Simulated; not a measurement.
**SnS: single-point calculation**

SnS (Cmcm, 8 atoms in the cell), computed with DFT, LDA, paw_fr, spin-orbit coupling.

The structure derives from an entry of the Crystallography Open Database. The run did not end well. Figures and captions count atoms from 1; the log counts them from 0 in places.

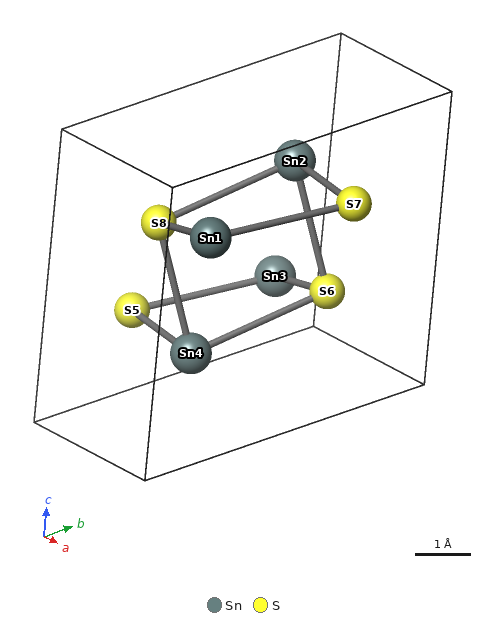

**Figure 1.** The structure as given in the input (ball-and-stick view of the cell of the calculation, seen slightly off an axis; atoms are numbered from 1 in the order of the input). Near neighbours in the crystal (not all of them lie inside the picture): Sn has 5 S at 2.57 to 2.84 Å; S has 5 Sn at 2.57 to 2.84 Å.

**Input**
```yaml
crystal:
  lattice:
    - [4.0037585728, 0.0, -4.0024821351]
    - [4.0037585728, 0.0, 4.0024821351]
    - [2.0018792864, -5.585178739, 0.0]
  atoms:
    - { symbol: Sn, position: [0.9362013366, 0.1862013366, 0.7551946534] }
    - { symbol: Sn, position: [0.4362013366, 0.6862013366, 0.7551946534] }
    - { symbol: Sn, position: [0.0637986634, 0.8137986634, 0.2448053466] }
    - { symbol: Sn, position: [0.5637986634, 0.3137986634, 0.2448053466] }
    - { symbol: S, position: [0.0514315942, 0.3014315942, 0.2942736234] }
    - { symbol: S, position: [0.5514315942, 0.8014315942, 0.2942736234] }
    - { symbol: S, position: [0.9485684058, 0.6985684058, 0.7057263766] }
    - { symbol: S, position: [0.4485684058, 0.1985684059, 0.7057263766] }
basis:
  ecutwfc: 420
kpoints:
  mp_grid: { grid: [6, 6, 6] }
hamiltonian:
  xc: lda
  pseudopotentials: { kind: paw_fr }
scf:
  occupations: { method: gaussian, width: 0.15 }
output:
  forces: true
  eigenvalues: true
  stress: true
magnetization:
  noncollinear: true
  spin_orbit: true
```

Launched with:
```bash
dft run input.yaml --threads 1 --pin off --max-ram 2560MiB --backend cpu --events-out ev --progress --plain --runs-dir out
```

**What the program printed**
```
Engine: dft, x86_64-unknown-linux-gnu
Pseudopotentials: kind: paw_fr
Pseudopotential: Sn, paw_fr, valence charge 14, recommended cutoff 420 eV (normal), Sn.paw#standard-fr
Pseudopotential: S, paw_fr, valence charge 6, recommended cutoff 420 eV (normal), S.paw#standard-fr
Functional definition: SPW92
  exchange = slater_x
  correlation = pw_c
non-collinear run that drives no moment, with spin-orbit: no starting moment large enough to seed its density (crystal.atoms[].spin), no starting occupations that ask for one, no magnetisation constraint and no magnetic field, so the semilocal B_xc is pinned to zero
Crystal: 8 atoms, lattice volume = 179.005 Å³
Basis set: ecut = 420 eV, 3505 PW (Γ)
Bands: 96, of which v1, the nominal top of the filled ones, is band 80 counted from 1 (79 counted from 0)
Symmetry: 8 space group operations + 8 with time reversal
Magnetic group: BNS 63.458 (UNI 556), of the structure as read, at distance tolerance 5.6e-5 Å
k-points: 68 of 216
Projection manifold: j_resolved (fully-relativistic pseudo-atomic orbitals)
Non-local potential: Sn, projectors of the file, l = 0: 2, l = 1: 4, l = 2: 4, l = 3: 4
Non-local potential: S, projectors of the file, l = 0: 2, l = 1: 4, l = 2: 4
PAW form: soft (Blöchl's): semilocal exchange-correlation on the pseudo side does not see the compensation charge
PAW frozen core: Sn, regenerated for the run's functional, and the local potential with it (the file was generated under x = pbe(κ = 0.804, μ = 0.2195149727645171), c = pbe(β = 0.06672455060314922))
PAW frozen core: S, regenerated for the run's functional, and the local potential with it (the file was generated under x = pbe(κ = 0.804, μ = 0.2195149727645171), c = pbe(β = 0.06672455060314922))
PAW one-centre angular grid: Sn, 590 points (default); XC on 64 Gauss nodes
PAW one-centre angular grid: S, 110 points (default); XC on 64 Gauss nodes
Initial density: superposition of atomic densities (chi_scale 0.1, normalization cell, long waves kept (reshape's long-wave potential 0.02 eV rms))
Initial wavefunctions: pseudopotential atomic-orbital guess
Functional: x = slater, c = lda
SCF iter   1: F=—  HF=-27008.472940 eV  |F-HF|=—  |Δ(HF+E_count)|=         —  Δρ=2.01e-2  dr2=8.67e-1  dr2_m=0.00e0 (ungated)  ethr=3.10e-3  |M|=0.00e0 ∫|m|=0.00e0 μB  |m|>n=0.0e0 m-floor=0.0e0 τ_xc=0.0e0  β_m=0.30  ⟨swp⟩=6.9  Hψ=15483  notcnv=0
preconditioner: auto → Resta (q_TF=auto, 2.386 Å⁻¹)  ε∞=3.3  [insulator: Δε(μ)=0.245 eV  Ē_g=16.323 eV  σ=0.150 eV  W_gap=0.70  n_scr=42 (ndim 8)  ℏωp=24.8 eV  f_vac=0.000  D(μ)=0.08/eV (n_scr^D=0)  ε∞_Penn≈3.3]
spin=Noncollinear: Resta preconditioning applied to the charge; magnetization (m_x, m_y, m_z) channels mix plain (no charge-response kernel on spin).
SCF iter   2: F=—  HF=-27008.320535 eV  |F-HF|=—  |Δ(HF+E_count)|=   1.52e-1  Δρ=1.39e-2  dr2=3.70e-1  dr2_m=0.00e0 (ungated)  ethr=1.08e-3  |M|=0.00e0 ∫|m|=0.00e0 μB  |m|>n=0.0e0 m-floor=0.0e0 τ_xc=0.0e0  β_m=0.58  ⟨swp⟩=1.2  Hψ=3822  notcnv=0  defer=20
SCF iter   3: F=—  HF=-27008.229830 eV  |F-HF|=—  |Δ(HF+E_count)|=   9.07e-2  Δρ=2.91e-3  dr2=1.36e-2  dr2_m=0.00e0 (ungated)  ethr=4.62e-4  |M|=0.00e0 ∫|m|=0.00e0 μB  |m|>n=0.0e0 m-floor=0.0e0 τ_xc=0.0e0  β_m=0.70  ⟨swp⟩=2.6  Hψ=5305  notcnv=0  defer=20
SCF iter   4: F=—  HF=-27008.228694 eV  |F-HF|=—  |Δ(HF+E_count)|=   1.14e-3  Δρ=5.52e-4  dr2=4.34e-4  dr2_m=0.00e0 (ungated)  ethr=1.70e-5  |M|=0.00e0 ∫|m|=0.00e0 μB  |m|>n=0.0e0 m-floor=0.0e0 τ_xc=0.0e0  β_m=0.74  ⟨swp⟩=3.0  Hψ=5938  notcnv=0  defer=20
SCF iter   5: F=—  HF=-27008.228661 eV  |F-HF|=—  |Δ(HF+E_count)|=   3.32e-5  Δρ=1.68e-4  dr2=5.29e-5  dr2_m=0.00e0 (ungated)  ethr=5.42e-7  |M|=0.00e0 ∫|m|=0.00e0 μB  |m|>n=0.0e0 m-floor=0.0e0 τ_xc=0.0e0  β_m=0.78  ⟨swp⟩=2.1  Hψ=5538  notcnv=0  defer=20
SCF iter   6: F=—  HF=-27008.228608 eV  |F-HF|=—  |Δ(HF+E_count)|=   5.22e-5  Δρ=4.07e-5  dr2=2.49e-6  dr2_m=0.00e0 (ungated)  ethr=6.61e-8  |M|=0.00e0 ∫|m|=0.00e0 μB  |m|>n=0.0e0 m-floor=0.0e0 τ_xc=0.0e0  β_m=0.89  ⟨swp⟩=2.8  Hψ=5954  notcnv=0  defer=546
SCF iter   7: F=—  HF=-27008.228609 eV  |F-HF|=—  |Δ(HF+E_count)|=   6.74e-7  Δρ=7.58e-6  dr2=1.48e-7  dr2_m=0.00e0 (ungated)  ethr=3.11e-9  |M|=0.00e0 ∫|m|=0.00e0 μB  |m|>n=0.0e0 m-floor=0.0e0 τ_xc=0.0e0  β_m=0.81  ⟨swp⟩=3.0  Hψ=5666  notcnv=0  defer=546
```

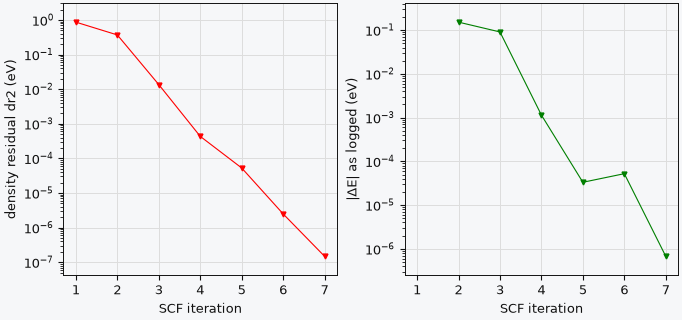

**Figure 2.** Convergence of the self-consistent field: density residual dr2 and size of the energy change against the SCF iteration. The run ended after 7 iterations.

**Outcome**

| quantity | value |
| --- | --- |
| outcome | stopped at the time limit |
| space group (tolerance 0.01 Å) | Cmcm (63) |
| hardware | 1 thread of Intel Xeon (Granite Rapids), 32 GiB of memory available, shared host |
| wall time | 1.7 min |
| peak memory | 1.8 GiB |

Settings chosen away from the usual ones: hamiltonian.pseudopotentials set to {"kind": "paw_fr"}; magnetization set to {"noncollinear": true, "spin_orbit": true}. The run was cut off by its time limit, so the output is incomplete.
